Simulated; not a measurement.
**Mo6H: geometry relaxation (part 2 of 2)**

The same run, continued: Mo6H (slab, 7 atoms in the cell); DFT PBE, scalar-relativistic, plane waves, PAW, PAW set soft_1, no spin polarisation; cutoff 420 eV, 6×6×1 k-mesh, Gaussian smearing of 0.1 eV. The structure derives from an entry of the Crystallography Open Database. The input holds or restrains some coordinates.

Geometry of the input (Å; fractional positions):
```
4.4696  0.0000  0.0000
-2.2348  3.8708  0.0000
0.0000  0.0000  19.7596
Mo 0.6667  0.3333  0.2024
Mo 0.3333  0.6667  0.2486
Mo 0.0000  0.0000  0.2948
Mo 0.6667  0.3333  0.3369
Mo 0.3333  0.6667  0.3780
Mo 0.0000  0.0000  0.4180
H  0.2222  0.8889  0.4781
```

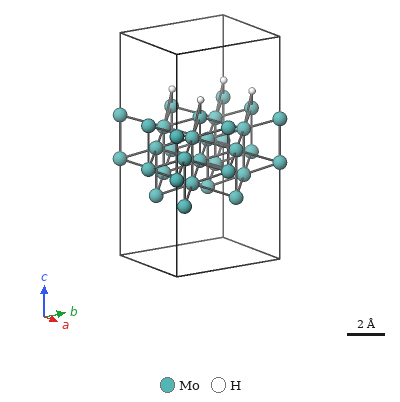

Fig. 1: The geometry at step 2 of the log (ball-and-stick view of the 2 × 2 repeat of the cell, with the vacuum cut short, seen slightly off an axis).

```
WARN: The input density's exchange-correlation potential varies sharply where the density is thin. Do not read a vacuum level from v_tot or v_xc, or from such a field of the output density. On a cell that repeats whose density bears no net charge and no dipole along the vacuum's axis use v_es (v_loc + v_h of the components); under efield.dipole_correction with no amplitude use v_es + v_field, which holds any external_charges[].barrier, or the levels of the report's work_function block, which leave it out; under a non-zero efield.amplitude the vacuum is tilted and has no level; on a cell that repeats and bears such a dipole with no correction it is tilted too, and efield.dipole_correction with no amplitude gives each side of its ramp a level where efield: is served; in a cell that repeats whose density bears a net charge (total_charge, or a fill off its count) it is curved and has none; of a slab under crystal.periodic whose density bears no net charge use v_es, which has a level on each side, short of where the two are joined; of another it falls or rises all the way out and has none; of a slab beside external_charges read slab_vacuum_level instead, which it has where they leave it neutral. The grid or the basis barely resolves most such structure, and the values can differ between equally converged runs; as a rule a tighter scf.convergence.dr2_threshold does not remove it. Where the density itself ripples (under the LDA too) a higher basis.ecutwfc lessens it. The files hold the spikes' plane waves up to the density's cutoff. Files: v_tot and the like, and their columns of v_z.tsv (output.write_potential); v_xc and the like, and their columns of v_comp_z.tsv (output.write_potential_components); where files of the output density stand in their place, no point of their own thin density is over the threshold below, and this is of outcome.potential() and, of a run that writes arrays (npy), the arrays of these names. Measured: with its Gaussian average of σ = 0.25 Å subtracted twice, the exchange-correlation potential is over 0.1 eV at 3 of the grid points where the equally averaged density (valence and model cores) is under 1e-3 e/Å³, and 0.108 eV at the most among them, at an averaged density of 5.0e-8 e/Å³. See output.write_potential in the manual, Limitations
SCF converged after 6 iterations
Free energy (F): -29745.544697 eV
Harris-Foulkes:  -29745.544697 eV  (|F-HF|=8.38e-9)
Internal energy: -29745.500494 eV  (E = F + TS)
E sigma→0 (E₀):  -29745.522595 eV
Entropy (-TS):   -0.044204 eV (-6.315 meV/atom)
Fermi energy:    2.928910 eV
Dipole field:    D = -0.045828 V/Å  (p = -0.086578 e·Å, saw-weighted, corrected)
Work function:   Φ+ = 4.4862 eV   Φ− = 3.5806 eV
Levels:          The Fermi level and band energies are counted from a zero that moves with the ramp; work functions are not
--- Per-component energies (eV) ---
  E_band       = -1830.975421
  E_kinetic    = 2540.187263
  E_local      = -71691.178135  (includes V_loc(G=0)·N_el)
  E_nonlocal   = 898.394413
  E_hartree    = 34353.002387
  E_xc         = -1058.748886
  E_vxc        = -1319.420147  (∫ρ·V_xc dr)
  E_paw        = -19273.985973  (= ΣΔE_a)
  E_vpaw       = -963.027119  (= ΣTr[D̂ρ^β])
  E_aug_tail   = -0.000648  (compensation charges beyond the density's cutoff)
  E_efield     = 0.001984  (sawtooth field / dipole correction)
  E_vefield    = -1.937116  (∫n·V_field dr)
  E_ewald      = 24486.827100
  E_smearing   = -0.044204  (= −TS)
  E_closure    = -0.000000  (closes the sum)
  Σ components = -29745.544697   (vs F -29745.544697, Δ=0.00e0)
--- Forces (eV/Å), atoms counted from 1 ---
  atom   1  Mo     0.06241828    -0.02155332     1.77727747
  atom   2  Mo    -0.07918623     0.01284253    -0.43029869
  atom   3  Mo     0.07506593     0.06321829    -1.60376513
  atom   4  Mo    -0.41339691     0.22177125    -0.69593262
  atom   5  Mo    -0.48120387     0.25878549     0.94545239
  atom   6  Mo    -0.17469850     0.09047569     0.00464465
  atom   7  H      1.01102903    -0.62554752     0.00255133
  max |Σ_I F_I| component: 7.06e-5 eV/Å
--- Band table (eV; the first three rows and the last of 20) ---
  k-point 0: bands = ["-58.2021", "-57.9749", "-57.9313", "-57.8915", "-57.7421", "-57.6519", "-32.6403", "-32.5293", "-32.5132", "-32.5097", "-32.4337", "-32.4230", "-32.3151", "-32.1574", "-32.1517", "-31.8430", "-31.8288", "-31.7634", "-31.6752", "-31.5468", "-31.5404", "-31.4766", "-31.4648", "-31.4030", "-3.2324", "-1.9537", "-1.7325", "-1.2560", "-0.2142", "0.0006", "0.1857", "0.3215", "0.3339", "0.3571", "0.4864", "1.0164", "1.0555", "1.5247", "1.6975", "1.7209", "1.7288", "1.8586", "2.3623", "3.3573", "4.0993", "4.1171", "4.2217", "4.4103", "4.6438", "4.6660", "5.0322"]
  k-point 1: bands = ["-58.1806", "-57.9742", "-57.9379", "-57.8936", "-57.7495", "-57.6591", "-32.6956", "-32.6522", "-32.5968", "-32.5206", "-32.3544", "-32.3233", "-32.2596", "-32.1290", "-32.0887", "-31.8285", "-31.8100", "-31.7616", "-31.6764", "-31.5921", "-31.5433", "-31.5218", "-31.4631", "-31.3929", "-2.8971", "-1.7885", "-1.5396", "-1.1999", "-0.6321", "-0.1833", "-0.0679", "0.0588", "0.2526", "0.4739", "0.6677", "1.0503", "1.2987", "1.5364", "1.8028", "2.0212", "2.0683", "2.1336", "2.6071", "3.3232", "3.8179", "3.9205", "4.2350", "4.3689", "4.5415", "4.6415", "4.9581"]
  k-point 2: bands = ["-58.1237", "-57.9918", "-57.9534", "-57.8875", "-57.7672", "-57.6736", "-32.7964", "-32.7718", "-32.6093", "-32.4796", "-32.3858", "-32.3085", "-32.0803", "-32.0337", "-31.9634", "-31.9385", "-31.7856", "-31.7810", "-31.7175", "-31.6067", "-31.5530", "-31.5452", "-31.4586", "-31.3828", "-2.1197", "-1.5485", "-1.3701", "-1.0270", "-0.7399", "-0.3697", "-0.1450", "-0.0211", "0.3411", "0.4773", "0.6682", "0.9009", "1.1556", "1.5350", "1.7429", "2.0492", "2.5875", "2.7097", "2.9594", "3.0995", "3.5137", "4.0254", "4.1231", "4.2659", "4.4668", "4.7067", "4.8309"]
  k-point 19: bands = ["-58.0574", "-58.0449", "-57.9582", "-57.8782", "-57.7788", "-57.6808", "-32.8386", "-32.8237", "-32.6144", "-32.4492", "-32.3167", "-32.2763", "-32.1750", "-31.9885", "-31.9327", "-31.9096", "-31.8323", "-31.7865", "-31.6911", "-31.6175", "-31.5577", "-31.5372", "-31.4623", "-31.3824", "-1.9631", "-1.5956", "-0.9507", "-0.6686", "-0.3246", "-0.2451", "-0.1164", "0.1696", "0.1868", "0.5512", "0.6138", "0.7024", "0.7334", "1.0715", "1.5160", "1.7913", "2.3335", "2.8320", "2.9906", "3.0000", "3.6472", "4.1679", "4.3182", "4.5838", "4.7312", "4.8356", "5.0567"]
--- Relaxed structure (3 steps of the walk, 3 accepted, 0 SCFs on fresh bases) ---
  F+E_penalty+E_count = -29745.54469726 eV   max|allowed force component| = 2.551e-3 eV/Å
  atoms:
    - { symbol: Mo, position: [0.6666666667, 0.33333333329999987, 0.20243358839999995] }
    - { symbol: Mo, position: [0.3333333332999999, 0.6666666666999999, 0.24860608309999999] }
    - { symbol: Mo, position: [0.0, 0.0, 0.29477857769999993] }
    - { symbol: Mo, position: [0.6666666667, 0.33333333329999987, 0.33688211159999987] }
    - { symbol: Mo, position: [0.3333333332999999, 0.6666666666999999, 0.3779725563999999] }
    - { symbol: Mo, position: [0.0, 0.0, 0.41800343329999995] }
    - { symbol: H, position: [0.22222222219999999, 0.8888888888999997, 0.4762466557367306] }
```

Trajectory as extended XYZ (Å, eV, eV/Å), 3 frames, from step=1 to step=3:
```
7
Lattice="4.4696 0.0000 0.0000 -2.2348 3.8708 0.0000 0.0000 0.0000 19.7596" Properties=species:S:1:pos:R:3:forces:R:3 step=1 energy=-29745.54160
Mo    2.2348    1.2903    4.0000    0.0616  -0.0211   1.7752
Mo    0.0000    2.5805    4.9123   -0.0811   0.0143  -0.4288
Mo    0.0000    0.0000    5.8247    0.0793   0.0603  -1.6182
Mo    2.2348    1.2903    6.6566   -0.4042   0.2139  -0.6857
Mo    0.0000    2.5805    7.4686   -0.4738   0.2558   0.9483
Mo    0.0000    0.0000    8.2596   -0.0162   0.0368   0.1813
H    -0.9932    3.4407    9.4464    0.8346  -0.5599  -0.1730
7
Lattice="4.4696 0.0000 0.0000 -2.2348 3.8708 0.0000 0.0000 0.0000 19.7596" Properties=species:S:1:pos:R:3:forces:R:3 step=2 energy=-29745.54421
Mo    2.2348    1.2903    4.0000    0.0628  -0.0217   1.7778
Mo    0.0000    2.5805    4.9123   -0.0784   0.0123  -0.4307
Mo    0.0000    0.0000    5.8247    0.0734   0.0643  -1.5980
Mo    2.2348    1.2903    6.6566   -0.4167   0.2247  -0.6999
Mo    0.0000    2.5805    7.4686   -0.4838   0.2598   0.9437
Mo    0.0000    0.0000    8.2596   -0.2384   0.1120  -0.0625
H    -0.9932    3.4407    9.3970    1.0810  -0.6514   0.0698
7
Lattice="4.4696 0.0000 0.0000 -2.2348 3.8708 0.0000 0.0000 0.0000 19.7596" Properties=species:S:1:pos:R:3:forces:R:3 step=3 energy=-29745.54470
Mo    2.2348    1.2903    4.0000    0.0624  -0.0216   1.7773
Mo    0.0000    2.5805    4.9123   -0.0792   0.0128  -0.4303
Mo    0.0000    0.0000    5.8247    0.0751   0.0632  -1.6038
Mo    2.2348    1.2903    6.6566   -0.4134   0.2218  -0.6959
Mo    0.0000    2.5805    7.4686   -0.4812   0.2588   0.9455
Mo    0.0000    0.0000    8.2596   -0.1747   0.0905   0.0046
H    -0.9932    3.4407    9.4104    1.0110  -0.6255   0.0026
```

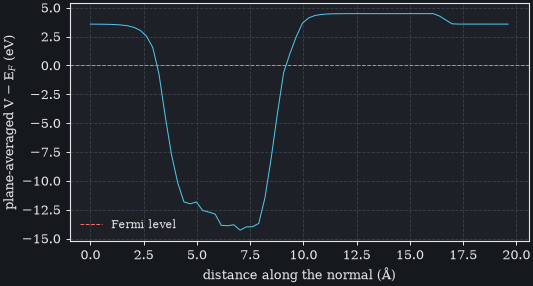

Fig. 2: Plane average of the electrostatic potential energy of an electron across the cell, from the Fermi level. The vacuum level lies 4.49 eV above the Fermi level on the upper side and 3.58 eV on the lower.

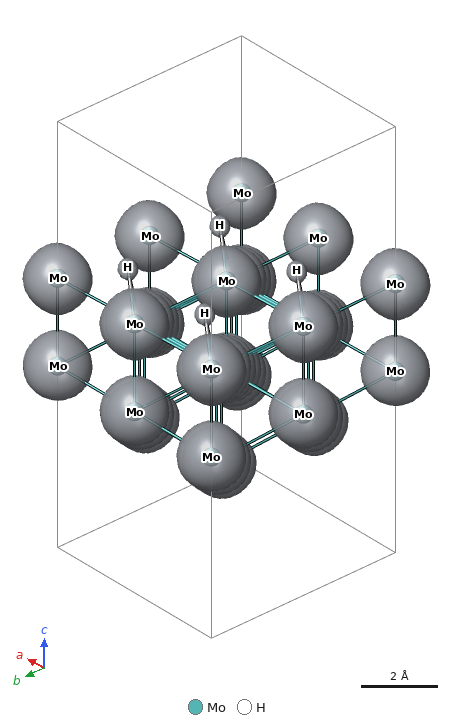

Fig. 3: Isosurface of the valence pseudo-density at 1 e/Å³ (grey), seen at an oblique angle. Sticks mark near contacts. At this value the density breaks into separate islands; it holds about 65 % of the electrons treated as valence (semicore included). It is pinched off along the Mo–H (1.75 Å), Mo–Mo (2.43 Å), Mo–Mo (2.56 Å) and Mo–Mo (2.66 Å) contacts. On the grid the lowest density along these lines, outside the cores, is 0.72 e/Å³ (Mo–H, 1.75 Å), 0.7 e/Å³ (Mo–Mo, 2.43 Å), 0.54 e/Å³ (Mo–Mo, 2.56 Å) and 0.48 e/Å³ (Mo–Mo, 2.66 Å). The fields are those of the smooth PAW valence density.

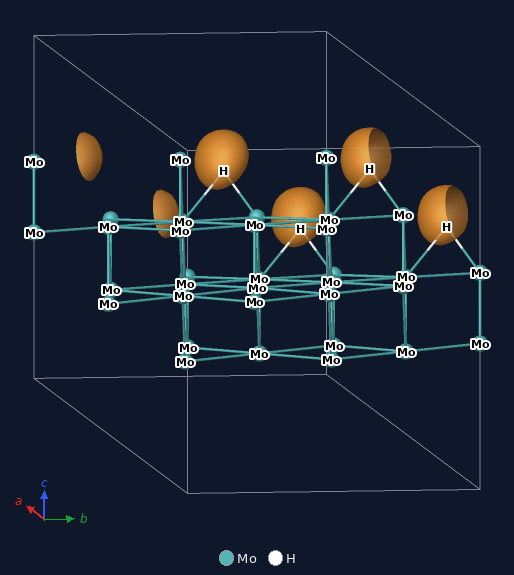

Fig. 4: Isosurface of the electron localisation function at 0.85 (orange), seen at an oblique angle. Core shells and regions of very low density are left out. Sticks mark near contacts. The ELF exceeds this value in one region around a hydrogen nucleus, counted in one cell of 7 atoms. Counts are for one cell; the picture repeats the cell along the surface.  Values along some short contacts: Mo–H (1.75 Å): the ELF climbs to about 1 towards the hydrogen, as it does in any bond to H. Mo–Mo (2.43 Å): the ELF is about 0.40 at the midpoint (no shared electron pair).

Summary:

```tsv
quantity	value
outcome	converged under the restraints of the input
electrons treated	85
free energy	−29745.5447 eV
work function, top face	4.49 eV
work function, bottom face	3.58 eV
Fermi energy	2.929 eV
gap on the k-point mesh	none (metallic)
final volume	341.85 Å³
work function (upper face)	4.49 eV
largest force (length of the vector) at the end, held atoms and coordinates included	1.779 eV/Å
wall time	46 s
peak memory	0.64 GiB
```

Notes:

The program warns: the exchange-correlation potential is rough where the density is thin.

Hardware used: one thread of Intel Xeon 6975P-C (Granite Rapids). The host was shared with other jobs. The program was a development build.
